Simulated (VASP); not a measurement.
## Run report: TaSi₂, optical-spectrum calculation (part 4 of 4)

The same run, continued: TaSi₂ (P6₂22, 9 atoms in the cell); Kohn-Sham DFT of a periodic cell, PBE, VASP PAW PBE potentials, recommended, no spin polarisation (VASP 6.6.1); cutoff 520 eV, 5×5×3 k-mesh, Gaussian smearing of 0.02 eV. The structure derives from an entry of the Crystallography Open Database.

Geometry of the input (Å; fractional positions):
```
4.7800  0.0000  0.0000
-2.3900  4.1396  0.0000
0.0000  0.0000  6.5640
Ta 0.0000  0.5000  0.1667
Ta 0.5000  0.5000  0.8333
Ta 0.5000  0.0000  0.5000
Si 0.3333  0.1666  0.1667
Si 0.1667  0.8334  0.8333
Si 0.8334  0.6667  0.5000
Si 0.6667  0.8334  0.1667
Si 0.8334  0.1666  0.8333
Si 0.1667  0.3333  0.5000
```

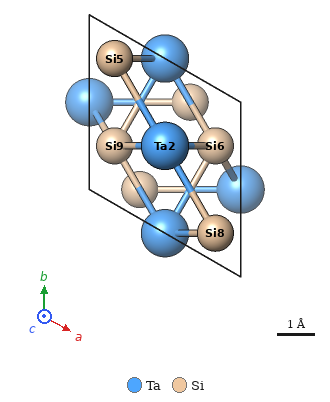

**Figure 1.** The structure (ball-and-stick view of the cell of the calculation, along the c axis; atoms are numbered from 1 in the order of the input).

### Parts of OUTCAR, continued
```
    38.69002     1.00503     1.00503     0.70006    -0.00000     0.00000    -0.00000
    39.22002     0.65992     0.65992     0.51438    -0.00000     0.00000    -0.00000
    39.75002     0.63887     0.63887     0.37258    -0.00000     0.00000     0.00000
    40.28002     0.37813     0.37813     0.33926    -0.00000    -0.00000    -0.00000
    40.81002     0.44235     0.44235     0.42229     0.00000     0.00000    -0.00000
    41.34002     0.37487     0.37487     0.37678    -0.00000     0.00000    -0.00000
    41.87002     0.23327     0.23327     0.25515    -0.00000     0.00000    -0.00000
    42.40002     0.22024     0.22024     0.27132     0.00000     0.00000     0.00000
    42.93002     0.19387     0.19387     0.14457     0.00000     0.00000    -0.00000
    43.46002     0.18029     0.18029     0.09759     0.00000     0.00000    -0.00000
    43.99002     0.02168     0.02168     0.02004    -0.00000     0.00000    -0.00000
    44.52002     0.00830     0.00830     0.00718    -0.00000     0.00000    -0.00000
    45.05002     0.00517     0.00517     0.00454    -0.00000     0.00000    -0.00000
    45.58002     0.00369     0.00369     0.00328    -0.00000     0.00000    -0.00000
    46.11002     0.00282     0.00282     0.00252    -0.00000     0.00000    -0.00000
    46.64002     0.00224     0.00224     0.00202    -0.00000     0.00000    -0.00000
    47.17002     0.00183     0.00183     0.00165    -0.00000     0.00000    -0.00000
    47.70002     0.00153     0.00153     0.00138    -0.00000     0.00000    -0.00000
    48.23002     0.00129     0.00129     0.00117    -0.00000     0.00000    -0.00000
    48.76002     0.00111     0.00111     0.00101    -0.00000     0.00000    -0.00000
    49.29002     0.00096     0.00096     0.00087    -0.00000     0.00000    -0.00000
    49.82002     0.00084     0.00084     0.00076    -0.00000     0.00000    -0.00000
    50.35002     0.00073     0.00073     0.00067    -0.00000     0.00000    -0.00000
    50.88002     0.00065     0.00065     0.00060    -0.00000     0.00000    -0.00000
    51.41002     0.00058     0.00058     0.00053    -0.00000     0.00000    -0.00000
    51.94002     0.00052     0.00052     0.00048    -0.00000     0.00000    -0.00000
    52.47002     0.00047     0.00047     0.00043    -0.00000     0.00000    -0.00000

  frequency dependent      REAL DIELECTRIC FUNCTION (independent particle, no local field effects) current-current
     E(ev)        X           Y           Z          XY          YZ          ZX
  --------------------------------------------------------------------------------------------------------------
     0.00000   -68.75368   -68.75368    39.36258    -0.00000     0.00000     0.00000
     0.53000     5.74264     5.74264    32.77953    -0.00000     0.00000    -0.00000
     1.06000    13.27672    13.27672    18.43485    -0.00000    -0.00000    -0.00000
     1.59000    11.63138    11.63138     7.24505     0.00000     0.00000     0.00000
     2.12000    22.67904    22.67904    16.64896     0.00000    -0.00000     0.00000
     2.65000     8.27098     8.27098    15.99184     0.00000     0.00000     0.00000
     3.18000     6.85825     6.85825    13.75526     0.00000     0.00000    -0.00000
     3.71000    -0.54387    -0.54387     6.25775     0.00000    -0.00000    -0.00000
     4.24000    -0.44409    -0.44409    -4.71263     0.00000    -0.00000    -0.00000
     4.77000     3.62484     3.62484     6.65412     0.00000    -0.00000     0.00000
     5.30000    -3.52731    -3.52731    -6.86196    -0.00000    -0.00000     0.00000
     5.83000    -7.14918    -7.14918    -9.23769    -0.00000    -0.00000    -0.00000
     6.36000    -8.65642    -8.65642    -9.59157    -0.00000     0.00000     0.00000
     6.89000    -7.24533    -7.24533    -9.98080    -0.00000     0.00000    -0.00000
     7.42000    -8.82986    -8.82986    -8.18866    -0.00000    -0.00000     0.00000
     7.95000    -7.75588    -7.75588    -8.00576    -0.00000    -0.00000    -0.00000
     8.48000    -7.34579    -7.34579    -6.58211     0.00000    -0.00000    -0.00000
     9.01000    -6.05095    -6.05095    -5.28572     0.00000    -0.00000     0.00000
     9.54000    -5.08484    -5.08484    -4.79851     0.00000    -0.00000     0.00000
    10.07000    -4.91557    -4.91557    -4.45130     0.00000    -0.00000    -0.00000
    10.60000    -4.35835    -4.35835    -4.06166     0.00000    -0.00000    -0.00000
    11.13000    -3.51407    -3.51407    -3.39934     0.00000    -0.00000     0.00000
    11.66000    -3.14661    -3.14661    -3.05371     0.00000    -0.00000     0.00000
    12.19001    -2.56771    -2.56771    -2.46747     0.00000    -0.00000     0.00000
    12.72001    -2.32975    -2.32975    -2.25374     0.00000    -0.00000     0.00000
    13.25001    -1.90814    -1.90814    -1.83160     0.00000    -0.00000     0.00000
    13.78001    -1.69003    -1.69003    -1.49765     0.00000    -0.00000     0.00000
    14.31001    -1.38681    -1.38681    -1.37447     0.00000    -0.00000    -0.00000
    14.84001    -1.18624    -1.18624    -1.11545     0.00000    -0.00000    -0.00000
    15.37001    -1.01403    -1.01403    -0.96225     0.00000    -0.00000    -0.00000
    15.90001    -0.84094    -0.84094    -0.81687     0.00000    -0.00000     0.00000
    16.43001    -0.68508    -0.68508    -0.66318     0.00000    -0.00000     0.00000
    16.96001    -0.57304    -0.57304    -0.53580     0.00000    -0.00000     0.00000
    17.49001    -0.44649    -0.44649    -0.42576     0.00000    -0.00000     0.00000
    18.02001    -0.33482    -0.33482    -0.31118     0.00000    -0.00000     0.00000
    18.55001    -0.24913    -0.24913    -0.21828     0.00000    -0.00000     0.00000
    19.08001    -0.16214    -0.16214    -0.13221     0.00000    -0.00000     0.00000
    19.61001    -0.07809    -0.07809    -0.05139     0.00000    -0.00000     0.00000
    20.14001    -0.00511    -0.00511     0.01633     0.00000    -0.00000     0.00000
    20.67001     0.06286     0.06286     0.08696     0.00000    -0.00000     0.00000
    21.20001     0.12277     0.12277     0.14285     0.00000    -0.00000     0.00000
    21.73001     0.17978     0.17978     0.19903     0.00000    -0.00000     0.00000
    22.26001     0.23195     0.23195     0.25018     0.00000    -0.00000     0.00000
    22.79001     0.28030     0.28030     0.29749     0.00000    -0.00000     0.00000
    23.32001     0.32538     0.32538     0.34153     0.00000    -0.00000     0.00000
    23.85001     0.36760     0.36760     0.38278     0.00000    -0.00000     0.00000
    24.38001     0.40733     0.40733     0.42159     0.00000    -0.00000     0.00000
    24.91001     0.44490     0.44490     0.45830     0.00000    -0.00000     0.00000
    25.44001     0.48062     0.48062     0.49321     0.00000    -0.00000     0.00000
    25.97001     0.51477     0.51477     0.52658     0.00000    -0.00000     0.00000
    26.50001     0.54759     0.54759     0.55868     0.00000    -0.00000     0.00000
    27.03001     0.57936     0.57936     0.58977     0.00000    -0.00000     0.00000
    27.56001     0.61033     0.61033     0.62010     0.00000    -0.00000     0.00000
    28.09001     0.64078     0.64078     0.64995     0.00000    -0.00000     0.00000
    28.62001     0.67100     0.67100     0.67962     0.00000    -0.00000     0.00000
    29.15001     0.70134     0.70134     0.70946     0.00000    -0.00000    -0.00000
    29.68001     0.73222     0.73222     0.73989     0.00000    -0.00000    -0.00000
    30.21001     0.76416     0.76416     0.77147     0.00000    -0.00000    -0.00000
    30.74001     0.79788     0.79788     0.80492     0.00000    -0.00000    -0.00000
    31.27001     0.83441     0.83441     0.84131     0.00000    -0.00000    -0.00000
    31.80001     0.87535     0.87535     0.88231     0.00000    -0.00000    -0.00000
    32.33001     0.92351     0.92351     0.93079     0.00000    -0.00000    -0.00000
    32.86001     0.98462     0.98462     0.99259     0.00000    -0.00000    -0.00000
    33.39001     1.07406     1.07406     1.08278     0.00000    -0.00000    -0.00000
    33.92001     1.26778     1.26778     1.27000     0.00000    -0.00000    -0.00000
    34.45001     0.98940     0.98940     1.11945     0.00000     0.00000     0.00000
    34.98001     1.17016     1.17016     1.26012     0.00000    -0.00000     0.00000
    35.51001     1.19796     1.19796     1.01679    -0.00000    -0.00000    -0.00000
    36.04002     1.25496     1.25496     1.20222    -0.00000    -0.00000    -0.00000
    36.57002     1.05266     1.05266     1.18937     0.00000     0.00000    -0.00000
    37.10002     0.87588     0.87588     0.77117     0.00000    -0.00000    -0.00000
    37.63002     0.97117     0.97117     0.86813     0.00000     0.00000    -0.00000
    38.16002     0.70251     0.70251     0.61357    -0.00000     0.00000    -0.00000
    38.69002     0.51418     0.51418     0.32077    -0.00000     0.00000    -0.00000
    39.22002     0.39474     0.39474     0.39283     0.00000    -0.00000    -0.00000
    39.75002     0.35053     0.35053     0.45085    -0.00000    -0.00000     0.00000
    40.28002     0.40589     0.40589     0.49795     0.00000     0.00000     0.00000
    40.81002     0.42924     0.42924     0.55271     0.00000     0.00000    -0.00000
    41.34002     0.30418     0.30418     0.40157     0.00000     0.00000     0.00000
    41.87002     0.36430     0.36430     0.41245    -0.00000    -0.00000     0.00000
    42.40002     0.38870     0.38870     0.46768     0.00000    -0.00000    -0.00000
    42.93002     0.34798     0.34798     0.33720     0.00000    -0.00000    -0.00000
    43.46002     0.38369     0.38369     0.43422    -0.00000    -0.00000     0.00000
    43.99002     0.42027     0.42027     0.46318     0.00000    -0.00000     0.00000
    44.52002     0.49856     0.49856     0.52954     0.00000    -0.00000     0.00000
    45.05002     0.54412     0.54412     0.57000     0.00000    -0.00000     0.00000
    45.58002     0.57742     0.57742     0.60004     0.00000    -0.00000     0.00000
    46.11002     0.60393     0.60393     0.62422     0.00000    -0.00000     0.00000
    46.64002     0.62603     0.62603     0.64451     0.00000    -0.00000     0.00000
    47.17002     0.64499     0.64499     0.66202     0.00000    -0.00000     0.00000
    47.70002     0.66159     0.66159     0.67741     0.00000    -0.00000     0.00000
    48.23002     0.67633     0.67633     0.69113     0.00000    -0.00000     0.00000
    48.76002     0.68959     0.68959     0.70351     0.00000    -0.00000     0.00000
    49.29002     0.70162     0.70162     0.71477     0.00000    -0.00000     0.00000
    49.82002     0.71263     0.71263     0.72509     0.00000    -0.00000     0.00000
    50.35002     0.72275     0.72275     0.73460     0.00000    -0.00000     0.00000
    50.88002     0.73212     0.73212     0.74343     0.00000    -0.00000     0.00000
    51.41002     0.74083     0.74083     0.75164     0.00000    -0.00000     0.00000
    51.94002     0.74897     0.74897     0.75932     0.00000    -0.00000     0.00000
    52.47002     0.75659     0.75659     0.76653     0.00000    -0.00000     0.00000
```

### CONTCAR
```
TaSi2
   1.00000000000000
     4.7800000000000002    0.0000000000000000    0.0000000000000000
    -2.3900000000000001    4.1396014300999999    0.0000000000000000
     0.0000000000000000    0.0000000000000000    6.5640000000000001
  Ta              Si
     3     6
Direct
     0.0000000000000000    0.5000000000000000    0.1666666667000030
     0.5000000000000000    0.5000000000000000    0.8333333332999970
     0.5000000000000000    0.0000000000000000    0.5000000000000000
     0.3333000000000013    0.1666499999999971    0.1666666667000030
     0.1666499999999971    0.8333500000000029    0.8333333332999970
     0.8333500000000029    0.6666999999999987    0.5000000000000000
     0.6666999999999987    0.8333500000000029    0.1666666667000030
     0.8333500000000029    0.1666499999999971    0.8333333332999970
     0.1666499999999971    0.3333000000000013    0.5000000000000000

  0.00000000E+00  0.00000000E+00  0.00000000E+00
  0.00000000E+00  0.00000000E+00  0.00000000E+00
  0.00000000E+00  0.00000000E+00  0.00000000E+00
  0.00000000E+00  0.00000000E+00  0.00000000E+00
  0.00000000E+00  0.00000000E+00  0.00000000E+00
  0.00000000E+00  0.00000000E+00  0.00000000E+00
  0.00000000E+00  0.00000000E+00  0.00000000E+00
  0.00000000E+00  0.00000000E+00  0.00000000E+00
  0.00000000E+00  0.00000000E+00  0.00000000E+00
```

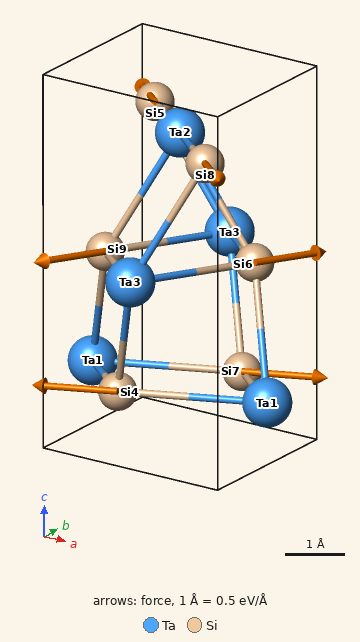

**Figure 2.** Forces on the atoms as orange arrows (ball-and-stick view of the cell of the calculation, seen slightly off an axis; atoms are numbered from 1 in the order of the input). The largest act on all 6 Si atoms (0.79 eV/Å). The geometry is not a stationary point of this energy.

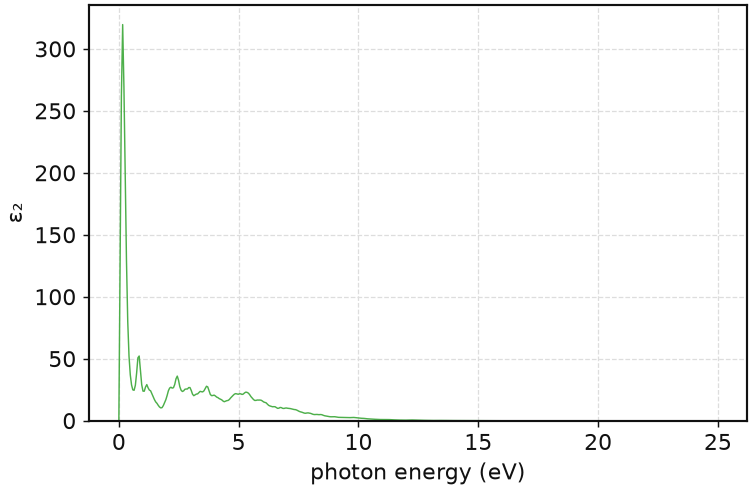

**Figure 3.** Imaginary part of the dielectric function (first component that the program prints). The highest peak, 319.8, lies at 0.16 eV.

Run time: the VASP run behind this (9 atoms in its input) needed 2.4 min of wall time on one MPI rank of AMD EPYC 7R43 (Zen 3). The command was `mpirun -np 1 vasp_std > vasp.out`. The host was shared, so the time is rough.
